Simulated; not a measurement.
# Calculations on AlCu3

Part 1: Relaxation

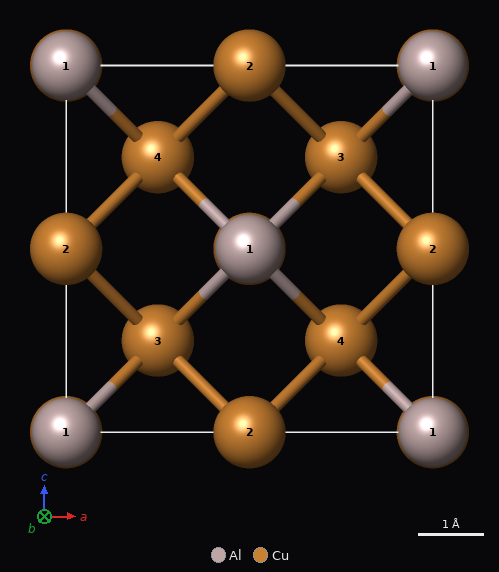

This is the input geometry for a relaxation of crystalline AlCu₃ (set up in Fm-3m). The picture is a ball-and-stick view of the conventional cell (4 times the calculation's cell), seen along the b axis. Lengths and directions refer to the drawn axes.

Case: relaxed at 3 GPa.

Method: DFT LDA, scalar-relativistic, plane waves, PAW.

Input
```yaml
crystal:
  lattice:
    - [0.0, 2.8500014746, 2.8500014746]
    - [2.8500014746, 0.0, 2.8500014746]
    - [2.8500014746, 2.8500014746, 0.0]
  atoms:
    - { symbol: Al, position: [0.0, 0.0, 0.0] }
    - { symbol: Cu, position: [0.5, 0.5, 0.5] }
    - { symbol: Cu, position: [0.25, 0.25, 0.25] }
    - { symbol: Cu, position: [0.75, 0.75, 0.75] }
basis:
  ecutwfc: 420
kpoints:
  mp_grid: { grid: [12, 12, 12] }
hamiltonian:
  xc: lda
scf:
  occupations: { method: fermi_dirac, width: 0.15 }
output:
  forces: true
  stress: true
  eigenvalues: true
relax:
  adjacent_minimum: "off"
  f_tol: 0.001
  max_steps: 60
  cell: { stress_tol: 0.02, p_target: 3.0 }
```

Command:
```bash
dft run input.yaml --threads 1 --pin off --max-ram 3072MiB --backend cpu --events-out ev --progress --plain --runs-dir out
```

Where does the relaxation end?

Answer. Over 3 accepted moves (4 points after the start) the energy rises by 7.3 meV per cell of the calculation. With the target pressure of 3 GPa, the enthalpy E + pV changes by −7.6 meV per cell of the calculation. All forces vanish by symmetry, so only the cell relaxes. The pressure goes from 0.00 to 2.99 GPa. The SCF was repeated once at an unchanged geometry on a basis and grid sized afresh for the cell, which shifted the energy by 0.5 meV per cell of the calculation at most. The atoms keep their places relative to the cell (all moves are under 0.005 Å). The drawn cell changes as follows: a = b = c 5.700 → 5.667 Å (−0.6 %); the volume changes by −1.7 %. Some distances before and after: Al1–Cu3 2.468 → 2.454 Å, Cu2–Cu3 2.468 → 2.454 Å. The space group stays Fm-3m (No. 225). Cost: 22 s on 1 thread of Intel(R) Xeon(R) Platinum 8488C (Sapphire Rapids), on a shared host, peak memory 0.45 GiB.

Step by step:

```tsv
step	E − E(0), meV/atom	pressure, GPa	volume, Å³/atom	note
0	0.00	0.00	11.575	
1	0.51	1.68	11.461	
2	1.74	3.04	11.374	
3	1.69	3.00	11.376	
4	1.82	2.99	11.376	same geometry, new basis
```

Part 2: Relaxation

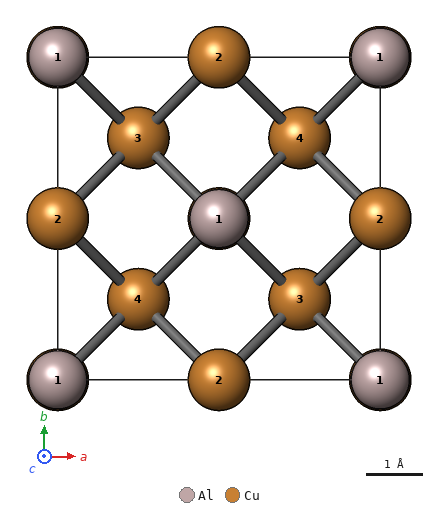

Crystalline AlCu3 (set up in Fm-3m), before the relaxation. The picture is a ball-and-stick view of the conventional cell (4 times the calculation's cell), seen along the c axis. Lengths and directions refer to the drawn axes.

All numbers below come from DFT LDA, scalar-relativistic, plane waves, PAW.

Input file:
```yaml
crystal:
  lattice:
    - [0.0, 2.888010988, 2.888010988]
    - [2.888010988, 0.0, 2.888010988]
    - [2.888010988, 2.888010988, 0.0]
  atoms:
    - { symbol: Al, position: [0.0, 0.0, 0.0] }
    - { symbol: Cu, position: [0.5, 0.5, 0.5] }
    - { symbol: Cu, position: [0.25, 0.25, 0.25] }
    - { symbol: Cu, position: [0.75, 0.75, 0.75] }
basis:
  ecutwfc: 420
kpoints:
  mp_grid: { grid: [12, 12, 12] }
hamiltonian:
  xc: lda
scf:
  occupations: { method: gaussian, width: 0.1 }
output:
  forces: true
  stress: true
  eigenvalues: true
  write_density: true
  write_potential: true
  elf: true
  volumetric_format: npy
relax:
  adjacent_minimum: "off"
  f_tol: 0.005
  max_steps: 80
  cell: { stress_tol: 0.05 }
```

Launched with:
```bash
dft run input.yaml --threads 1 --pin off --max-ram 3072MiB --backend cpu --events-out ev --progress --plain --runs-dir out
```

Where does the relaxation end?

Answer. No atom moves by more than 0.005 Å relative to the cell. Cell: a = b = c 5.776 → 5.699 Å (−1.3 %). Volume −3.9 %. Among the contacts that change: Cu2–Cu3 2.501 → 2.468 Å, Al1–Cu3 2.501 → 2.468 Å. The space group stays Fm-3m (No. 225). The energy falls by 9.4 meV per atom in 3 accepted moves (4 points after the start). All forces vanish by symmetry, so only the cell relaxes. Pressure: −6.11 GPa at the start and −0.01 GPa at the end. At 1 point the geometry stayed and the basis and grid were re-selected for the new cell (energy shift of 0.3 meV per atom at most each time). The run took 25 s on 1 thread of Intel(R) Xeon(R) Platinum 8488C (Sapphire Rapids), with other jobs on the host, peak memory 0.45 GiB.

After the run, drawn alike:

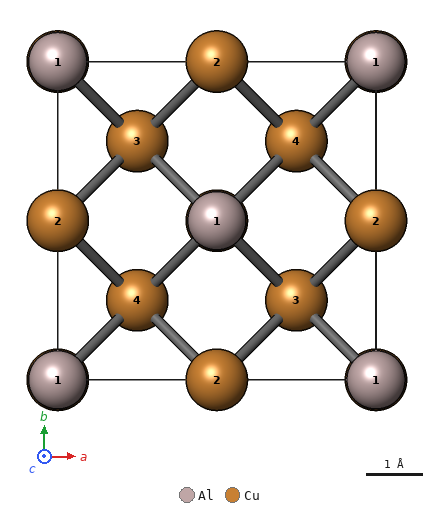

Part 3: Scan

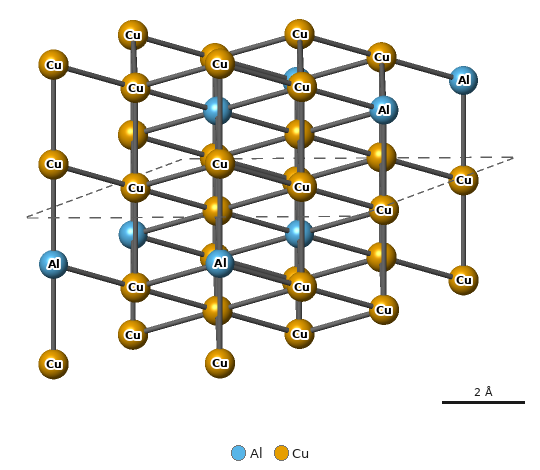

A scan of crystalline AlCu3 (Fm-3m): the crystal is pulled apart rigidly along the normal of the (1 1 1) plane of the conventional cell, at a cut between a plane of Cu below and one of Cu above, 0.83 Å apart. One cut stands in each cell, which starts 10.0 Å high; nothing is relaxed, and the dashed outline marks the cut. The picture shows the perfect crystal around the cut (dashed). The picture is a ball-and-stick view of the layers on both sides of the cut, seen from the side, nearly along the cut plane.

Method: DFT PBEsol, scalar-relativistic, plane waves, PAW. Set-up: plane-wave cutoff 420 eV; k-point mesh 13 × 13 × 5; occupations gaussian; smearing width 0.15 eV; no spin polarisation. Energies (free energies at the smearing named) are counted from the relaxed crystal.

```xyz
12
Lattice="2.8835 -2.8835 0.0000 2.8835 0.0000 -2.8835 5.7669 5.7669 5.7669" Properties=species:S:1:pos:R:3 pbc="T T T"
Al    5.7669    2.8835    2.8835
Al    5.7669    0.0000    0.0000
Al    8.6504    2.8835    5.7669
Cu    8.6504    2.8835    2.8835
Cu    5.7669    0.0000    2.8835
Cu    2.8835    0.0000    0.0000
Cu    7.2087    1.4417    1.4417
Cu    4.3252   -1.4417    1.4417
Cu    7.2087    4.3252    4.3252
Cu    4.3252   -1.4417   -1.4417
Cu    7.2087    1.4417    4.3252
Cu    4.3252    1.4417    1.4417
```

**Predict the energy profile (the opening: 0.00, 0.50, 1.00, 2.00, 3.00, 6.00 Å).**

| opening (Å) | ΔE per area (J/m²) |
| --- | --- |
| 0.00 | 0.000 |
| 0.50 | 0.799 |
| 1.00 | 1.959 |
| 2.00 | 3.529 |
| 3.00 | 4.083 |
| 6.00 | 4.249 |

At the widest opening, 6.00 Å, the energy has risen by 4.249 J/m², where the curve has levelled off: this is the ideal work of separation, the sum of the two unrelaxed surface energies of a slab 10.0 Å thick. The steepest rise lies between 0.50 Å and 1.00 Å, with a mean traction of about 23 GPa.

The computed profile:

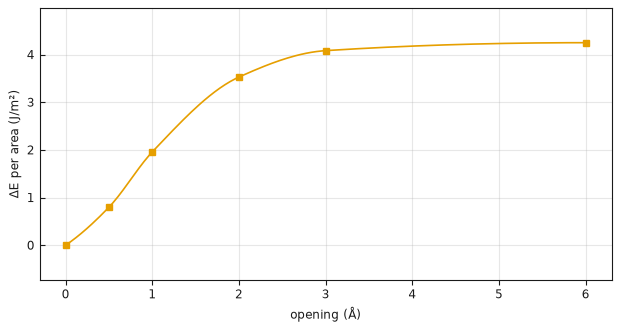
